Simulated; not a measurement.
# Geometry relaxation of NaMg8O8 (charge +1) (part 2 of 2)

Continued. System: NaMg8O8 (defect cell, 17 atoms in the cell, total charge +1). Method: DFT r2SCAN, scalar-relativistic, plane waves, PAW, PAW set soft_1, no spin polarisation; cutoff 500 eV, 2×2×2 k-mesh, Fermi–Dirac smearing of 0.05 eV. The structure derives from an entry of the Crystallography Open Database. It belongs to a series of runs on one base structure; here: start relaxed.

### Output, continued
```
  k-point 0: bands = ["-67.1410", "-67.1286", "-67.1282", "-67.1262", "-65.8293", "-65.8241", "-65.8237", "-65.8236", "-44.5277", "-32.4460", "-32.3728", "-32.3724", "-32.3704", "-32.2031", "-32.2028", "-32.2028", "-32.2014", "-32.2012", "-32.1646", "-32.1637", "-32.1635", "-30.9847", "-30.9720", "-30.9719", "-30.9718", "-30.9598", "-30.9598", "-30.9385", "-30.9385", "-30.9383", "-30.9139", "-30.9134", "-30.9134", "-15.1955", "-15.1952", "-15.1942", "-9.8241", "-8.7108", "-8.7090", "-8.7085", "-8.4141", "-7.9117", "-7.9113", "-7.9098", "3.6098", "3.9065", "3.9065", "3.9066", "4.3765", "4.3765", "4.8740", "6.9680", "6.9691", "6.9694", "7.0124", "7.0126", "7.0132", "7.7183", "7.7185", "7.7192", "7.7596", "7.7596", "7.9010", "7.9014", "7.9016", "8.4358", "8.4360", "8.4367", "14.0568", "16.9001", "17.2200", "17.2209", "17.2211", "18.3582", "18.3582", "19.0242", "19.0243", "19.0252", "20.8068", "22.0971", "22.2469", "22.2469", "22.2472", "22.3234", "22.3234"]
  k-point 1: bands = ["-67.1402", "-67.1288", "-67.1286", "-67.1262", "-65.8280", "-65.8250", "-65.8240", "-65.8236", "-44.5276", "-32.4582", "-32.3716", "-32.3696", "-32.3578", "-32.2036", "-32.2026", "-32.2012", "-32.2000", "-32.1993", "-32.1680", "-32.1670", "-32.1638", "-30.9772", "-30.9666", "-30.9663", "-30.9584", "-30.9542", "-30.9542", "-30.9486", "-30.9482", "-30.9385", "-30.9358", "-30.9155", "-30.9151", "-15.1991", "-15.1958", "-15.1947", "-9.3763", "-9.1174", "-8.7048", "-8.7028", "-8.4004", "-8.0700", "-7.9320", "-7.9303", "4.2146", "4.5970", "4.5983", "4.7347", "4.7356", "5.2352", "5.6642", "5.7213", "6.2881", "6.2901", "6.3326", "6.7851", "6.7863", "7.1373", "7.1605", "7.1616", "7.1631", "7.5163", "7.5167", "7.7177", "7.9797", "7.9798", "8.2594", "8.2610", "16.2424", "16.5480", "18.3398", "18.7598", "18.7600", "19.1133", "19.1141", "19.8096", "20.4224", "20.4229", "20.9050", "21.2094", "21.2110", "21.6302", "22.3126", "22.5167", "22.6262"]
  k-point 2: bands = ["-67.1402", "-67.1292", "-67.1282", "-67.1262", "-65.8281", "-65.8249", "-65.8240", "-65.8237", "-44.5276", "-32.4583", "-32.3713", "-32.3694", "-32.3582", "-32.2034", "-32.2024", "-32.2011", "-32.2003", "-32.1997", "-32.1680", "-32.1671", "-32.1636", "-30.9773", "-30.9667", "-30.9663", "-30.9585", "-30.9541", "-30.9541", "-30.9486", "-30.9483", "-30.9386", "-30.9356", "-30.9156", "-30.9152", "-15.1994", "-15.1956", "-15.1946", "-9.3765", "-9.1170", "-8.7049", "-8.7031", "-8.4001", "-8.0705", "-7.9317", "-7.9301", "4.2144", "4.5968", "4.5979", "4.7351", "4.7360", "5.2353", "5.6644", "5.7214", "6.2881", "6.2899", "6.3328", "6.7852", "6.7863", "7.1367", "7.1602", "7.1612", "7.1628", "7.5168", "7.5171", "7.7179", "7.9794", "7.9795", "8.2597", "8.2611", "16.2425", "16.5481", "18.3399", "18.7598", "18.7599", "19.1131", "19.1138", "19.8094", "20.4229", "20.4233", "20.9050", "21.2092", "21.2107", "21.6299", "22.3130", "22.5164", "22.6264"]
  k-point 7: bands = ["-67.1402", "-67.1292", "-67.1282", "-67.1262", "-65.8281", "-65.8249", "-65.8240", "-65.8237", "-44.5276", "-32.4583", "-32.3713", "-32.3694", "-32.3582", "-32.2034", "-32.2024", "-32.2011", "-32.2003", "-32.1997", "-32.1680", "-32.1671", "-32.1636", "-30.9773", "-30.9667", "-30.9663", "-30.9585", "-30.9541", "-30.9541", "-30.9486", "-30.9483", "-30.9386", "-30.9356", "-30.9156", "-30.9152", "-15.1994", "-15.1956", "-15.1946", "-9.3765", "-9.1170", "-8.7049", "-8.7031", "-8.4001", "-8.0705", "-7.9317", "-7.9301", "4.2144", "4.5968", "4.5979", "4.7351", "4.7360", "5.2353", "5.6645", "5.7214", "6.2881", "6.2899", "6.3328", "6.7852", "6.7863", "7.1367", "7.1602", "7.1612", "7.1628", "7.5168", "7.5171", "7.7179", "7.9794", "7.9795", "8.2597", "8.2611", "16.2425", "16.5481", "18.3399", "18.7597", "18.7599", "19.1131", "19.1138", "19.8094", "20.4229", "20.4233", "20.9051", "21.2092", "21.2107", "21.6299", "22.3130", "22.5164", "22.6264"]
--- Relaxed structure (5 steps of the walk, 5 accepted, 0 SCFs on fresh bases) ---
  F+E_penalty+E_count = -21478.90560061 eV   max|allowed force component| = 2.251e-2 eV/Å
  atoms:
    - { symbol: Mg, position: [0.04156096258072953, -0.013770068473952013, -0.01407199647819678] }
    - { symbol: O, position: [0.22999629072500555, 0.25676100983990013, 0.2564310722017814] }
    - { symbol: Mg, position: [-0.0024424559360093114, 0.005490109737280615, 0.49829215078377387] }
    - { symbol: O, position: [0.24964540007443925, 0.2492087414115124, 0.750386972637116] }
    - { symbol: Mg, position: [-0.0024488584830498483, 0.49860508316291285, 0.005187107413461262] }
    - { symbol: O, position: [0.2496424481878493, 0.750703507436728, 0.24889881021210547] }
    - { symbol: Mg, position: [-0.0024416480437444987, 0.4986099003608887, 0.4982932100629559] }
    - { symbol: O, position: [0.24964469074794937, 0.7507069566745347, 0.750386464694223] }
    - { symbol: Mg, position: [0.48516771815161996, -0.0138467024576642, -0.014151479472125666] }
    - { symbol: O, position: [0.7555653519063092, 0.2566676937318497, 0.2563384568060767] }
    - { symbol: Mg, position: [0.48518222718716364, -0.01383192948949355, 0.5424297549761544] }
    - { symbol: O, position: [0.7555856587365178, 0.2566891293277457, 0.7309840583402963] }
    - { symbol: Mg, position: [0.48516577112588677, 0.5427814712511421, -0.01415219300530568] }
    - { symbol: O, position: [0.7555649774556704, 0.7313767136190253, 0.2563382402171298] }
    - { symbol: Mg, position: [0.5044667578934987, 0.4985999433984732, 0.4982815268300672] }
    - { symbol: O, position: [0.7481996630372929, 0.7506893166783632, 0.7503690818307653] }
    - { symbol: Na, position: [0.6240130446528711, 0.12544612379075348, 0.1250451619497207] }
settings of this run that can trade accuracy for cost: accuracy: low. Do not mix this run's numbers with those of runs without the same settings; the input reference describes each key
```

### Trajectory as extended XYZ (Å, eV, eV/Å), 5 frames, from step=1 to step=5
```
17
Lattice="0.0000 4.2160 4.2160 4.2160 0.0000 4.2160 4.2160 4.2160 0.0000" Properties=species:S:1:pos:R:3:forces:R:3 step=1 energy=-21475.73481
Mg    0.0000    0.0000    0.0000   -3.2809   3.3586   3.2914
O     2.1080    2.1080    2.1080    2.3643  -2.3098  -2.3569
Mg    2.1080    2.1080    0.0000   -0.2746   0.2633  -0.3014
O     4.2160    4.2160    2.1080   -0.0872   0.1001  -0.0651
Mg    2.1080    0.0000    2.1080   -0.2676  -0.3060   0.2661
O     4.2160    2.1080    4.2160   -0.0961  -0.0644   0.0978
Mg    4.2160    2.1080    2.1080    0.3007   0.2644   0.2741
O     6.3240    4.2160    4.2160    0.0653   0.0987   0.0875
Mg    0.0000    2.1080    2.1080   -4.2138  -3.9187  -4.0064
O     2.1080    4.2160    4.2160    1.0455   1.1007   1.0833
Mg    2.1080    4.2160    2.1080    3.6897   3.9594  -3.6773
O     4.2160    6.3240    4.2160   -1.4501  -1.3684   1.4541
Mg    2.1080    2.1080    4.2160    3.9729  -3.8728   4.1777
O     4.2160    4.2160    6.3240   -1.1263   1.1476  -1.0862
Mg    4.2160    4.2160    4.2160    0.2749  -0.2882  -0.2766
O     6.3240    6.3240    6.3240    0.0943  -0.0832  -0.0927
Na    1.0800    3.1087    3.1323   -1.0107   1.9200   1.1305
17
Lattice="0.0000 4.2160 4.2160 4.2160 0.0000 4.2160 4.2160 4.2160 0.0000" Properties=species:S:1:pos:R:3:forces:R:3 step=2 energy=-21477.67598
Mg   -0.0500    0.0501    0.0500   -1.7550   1.7929   1.7601
O     2.1311    2.0866    2.0851    1.5148  -1.4967  -1.5122
Mg    2.0982    2.1160   -0.0137    0.1766  -0.1584   0.2142
O     4.2246    4.2085    2.1188   -0.2675   0.2759  -0.2550
Mg    2.1004   -0.0131    2.1154    0.1554   0.2081  -0.1530
O     4.2232    2.1182    4.2090   -0.2665  -0.2482   0.2677
Mg    4.2298    2.1163    2.1179   -0.2151  -0.1617  -0.1775
O     6.3132    4.2083    4.2073    0.2561   0.2760   0.2687
Mg   -0.0475    2.0616    2.0613   -2.4180  -2.2666  -2.3124
O     2.1169    4.2286    4.2275    0.8076   0.8042   0.8046
Mg    2.1556    4.2645    2.0604    2.0850   2.2200  -2.0786
O     4.1999    6.3120    4.2323   -1.0084  -0.9968   1.0091
Mg    2.1548    2.0615    4.2636    2.2861  -2.2339   2.3901
O     4.2040    4.2293    6.3147   -0.8300   0.8302  -0.8317
Mg    4.2221    4.2080    4.2096   -0.1402   0.1578   0.1425
O     6.3181    6.3309    6.3300    0.2511  -0.2443  -0.2500
Na    1.0776    3.1134    3.1351   -0.6312   1.2424   0.7127
17
Lattice="0.0000 4.2160 4.2160 4.2160 0.0000 4.2160 4.2160 4.2160 0.0000" Properties=species:S:1:pos:R:3:forces:R:3 step=3 energy=-21478.89018
Mg   -0.1164    0.1176    0.1165    0.1880  -0.1823  -0.1871
O     2.1718    2.0460    2.0445    0.1803  -0.2016  -0.1832
Mg    2.1180    2.0970    0.0087    0.1053  -0.1033   0.1107
O     4.2148    4.2184    2.1081   -0.0571   0.0621  -0.0484
Mg    2.1189    0.0089    2.0969    0.1035   0.1125  -0.1031
O     4.2147    2.1087    4.2175   -0.0577  -0.0465   0.0584
Mg    4.2074    2.0972    2.0980   -0.1105  -0.1037  -0.1053
O     6.3240    4.2184    4.2173    0.0487   0.0620   0.0576
Mg   -0.1261    1.9879    1.9862    0.0035   0.0165   0.0100
O     2.1472    4.2575    4.2568    0.1568   0.1017   0.1189
Mg    2.2275    4.3407    1.9888   -0.0849  -0.0744   0.0860
O     4.1666    6.2780    4.2655   -0.1195  -0.1762   0.1167
Mg    2.2298    1.9882    4.3419   -0.0199   0.0275  -0.0136
O     4.1742    4.2587    6.2839   -0.1209   0.1010  -0.1590
Mg    4.2051    4.2261    4.2268   -0.1058   0.1098   0.1063
O     6.3233    6.3255    6.3248    0.0521  -0.0491  -0.0517
Na    1.0712    3.1258    3.1422   -0.1625   0.3452   0.1884
17
Lattice="0.0000 4.2160 4.2160 4.2160 0.0000 4.2160 4.2160 4.2160 0.0000" Properties=species:S:1:pos:R:3:forces:R:3 step=4 energy=-21478.90560
Mg   -0.1174    0.1159    0.1172   -0.0113   0.0107   0.0113
O     2.1636    2.0508    2.0522   -0.0223   0.0225   0.0223
Mg    2.1239    2.0905    0.0128   -0.0026   0.0022  -0.0030
O     4.2143    4.2161    2.1032   -0.0067   0.0068  -0.0068
Mg    2.1240    0.0115    2.0918   -0.0029  -0.0035   0.0029
O     4.2143    2.1019    4.2175   -0.0066  -0.0066   0.0066
Mg    4.2029    2.0905    2.0918    0.0029   0.0021   0.0025
O     6.3286    4.2161    4.2175    0.0069   0.0068   0.0068
Mg   -0.1180    1.9858    1.9871   -0.0098  -0.0122  -0.0116
O     2.1628    4.2662    4.2676   -0.0186  -0.0179  -0.0182
Mg    2.2286    4.3324    1.9872    0.0117   0.0094  -0.0118
O     4.1640    6.2674    4.2678    0.0190   0.0197  -0.0189
Mg    2.2287    1.9858    4.3338    0.0115  -0.0121   0.0097
O     4.1642    4.2662    6.2689    0.0182  -0.0180   0.0187
Mg    4.2029    4.2276    4.2289    0.0036  -0.0038  -0.0036
O     6.3285    6.3180    6.3193    0.0061  -0.0060  -0.0061
Na    1.0561    3.1580    3.1597   -0.0021   0.0023   0.0020
17
Lattice="0.0000 4.2160 4.2160 4.2160 0.0000 4.2160 4.2160 4.2160 0.0000" Properties=species:S:1:pos:R:3:forces:R:3 step=5 energy=-21478.90560
Mg   -0.1174    0.1159    0.1172   -0.0112   0.0106   0.0112
O     2.1636    2.0508    2.0522   -0.0224   0.0226   0.0224
Mg    2.1239    2.0905    0.0128   -0.0026   0.0023  -0.0028
O     4.2143    4.2161    2.1032   -0.0067   0.0068  -0.0068
Mg    2.1240    0.0115    2.0918   -0.0030  -0.0034   0.0030
O     4.2143    2.1019    4.2175   -0.0066  -0.0066   0.0066
Mg    4.2029    2.0905    2.0918    0.0027   0.0022   0.0025
O     6.3286    4.2161    4.2175    0.0068   0.0068   0.0068
Mg   -0.1180    1.9858    1.9871   -0.0099  -0.0121  -0.0116
O     2.1628    4.2662    4.2676   -0.0185  -0.0179  -0.0181
Mg    2.2286    4.3324    1.9872    0.0116   0.0094  -0.0117
O     4.1640    6.2674    4.2678    0.0190   0.0196  -0.0189
Mg    2.2287    1.9858    4.3338    0.0115  -0.0120   0.0098
O     4.1642    4.2662    6.2689    0.0182  -0.0179   0.0186
Mg    4.2029    4.2276    4.2289    0.0038  -0.0039  -0.0038
O     6.3285    6.3180    6.3193    0.0062  -0.0062  -0.0062
Na    1.0561    3.1580    3.1597   -0.0018   0.0017   0.0017
```

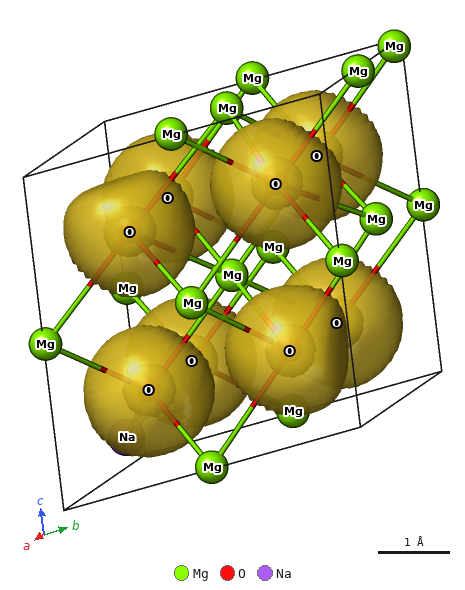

Figure 1. Isosurface of the electron localisation function at 0.7 (yellow), seen slightly off an axis. Only the valence region is drawn (cores and ρ < 0.01 e/Å³ removed). Sticks mark near contacts. The outline is the calculation cell. Along the contacts the grid gives the following. Na–O (1.92 Å): the ELF is about 0.15 at the midpoint. Mg–O (1.99 Å): the ELF is about 0.35 at the midpoint. In a PAW calculation such maps are meaningful between the atoms, not at the nuclei.

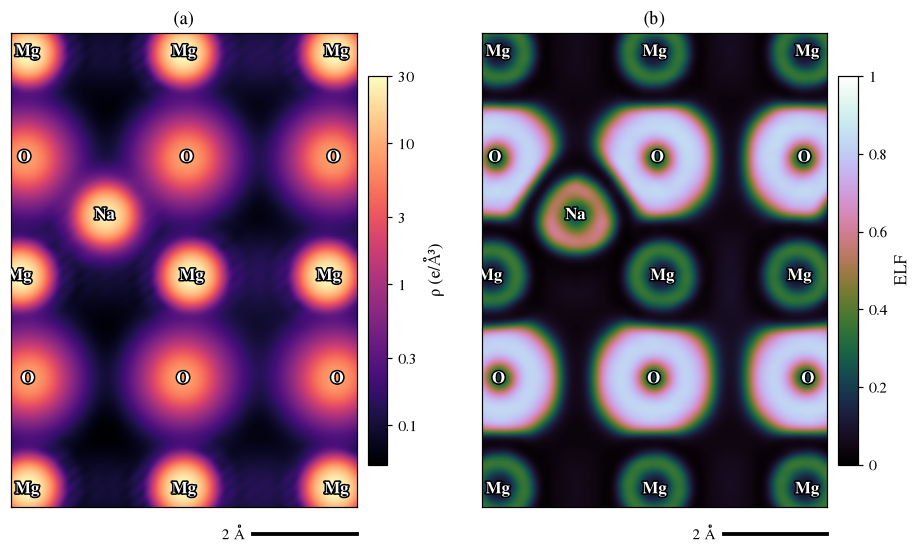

Figure 2. (a) valence electron density; (b) electron localisation function on the (101̄) plane of the calculation cell. Na–O (1.92 Å): the density is about 0.5 e/Å³ at the midpoint; the ELF is about 0.20 at the midpoint. Mg–O (1.99 Å): the density is about 0.43 e/Å³ at the midpoint; the ELF is about 0.35 at the midpoint. Mg–O (2.04 Å): ρ at the midpoint is about 0.37 e/Å³; the ELF is about 0.35 at the midpoint. Mg–O (2.13 Å): the density is about 0.31 e/Å³ at the midpoint; the ELF is about 0.35 at the midpoint (ionic bonding with no shared pair). Mg–O (2.28 Å): ρ at the midpoint is about 0.26 e/Å³; the ELF is about 0.40 at the midpoint (a largely ionic contact). Away from the nuclei the density in this plane falls to 0.05 e/Å³ at its lowest. The strong features right at Na lie inside the PAW spheres (semicore, d or f shells) and say nothing about bonding.

The run was set up as follows.

### Input file
```yaml
accuracy: low
crystal:
  lattice:
    - [0.0, 4.216, 4.216]
    - [4.216, 0.0, 4.216]
    - [4.216, 4.216, 0.0]
  atoms:
    - { symbol: Mg, position: [0.0, 0.0, 0.0] }
    - { symbol: O, position: [0.25, 0.25, 0.25] }
    - { symbol: Mg, position: [0.0, 0.0, 0.5] }
    - { symbol: O, position: [0.25, 0.25, 0.75] }
    - { symbol: Mg, position: [0.0, 0.5, 0.0] }
    - { symbol: O, position: [0.25, 0.75, 0.25] }
    - { symbol: Mg, position: [0.0, 0.5, 0.5] }
    - { symbol: O, position: [0.25, 0.75, 0.75] }
    - { symbol: Mg, position: [0.5, 0.0, 0.0] }
    - { symbol: O, position: [0.75, 0.25, 0.25] }
    - { symbol: Mg, position: [0.5, 0.0, 0.5] }
    - { symbol: O, position: [0.75, 0.25, 0.75] }
    - { symbol: Mg, position: [0.5, 0.5, 0.0] }
    - { symbol: O, position: [0.75, 0.75, 0.25] }
    - { symbol: Mg, position: [0.5, 0.5, 0.5] }
    - { symbol: O, position: [0.75, 0.75, 0.75] }
    - { symbol: Na, position: [0.612068, 0.130887, 0.1252864] }
total_charge: 1
basis:
  ecutwfc: 500.0
kpoints:
  mp_grid: { grid: [2, 2, 2] }
hamiltonian:
  xc: r2scan
  pseudopotentials: { kind: paw, paw: { folder: soft_1 } }
scf:
  occupations: { method: fermi_dirac, width: 0.05 }
  lower_state_search: "off"
relax:
  f_tol: 0.08
  max_steps: 25
  adjacent_minimum: "off"
output:
  write_density: true
  write_potential: true
  elf: true
  volumetric_format: npy
```

Launch command:
```bash
dft run input.yaml --threads 2 --pin off --max-ram 5120MiB --backend cpu --events-out ev --progress --plain --runs-dir out
```

### Results in brief

```csv
quantity,value
outcome,converged
electrons treated,136
free energy,−21478.9056 eV
Fermi energy,11.276 eV
gap on the k-point mesh,5.62 eV
final volume,149.88 Å³
largest force (length of the vector) at the end,0.039 eV/Å
hardware,"2 threads of Arm Neoverse V1, 24 GiB of memory available, shared host"
wall time,47 s (CPU time 92 s)
peak memory,0.7 GiB
```

### Remarks

The input asks for low accuracy. The k-point mesh may be coarse for a cell of this size, so the results may not be converged.
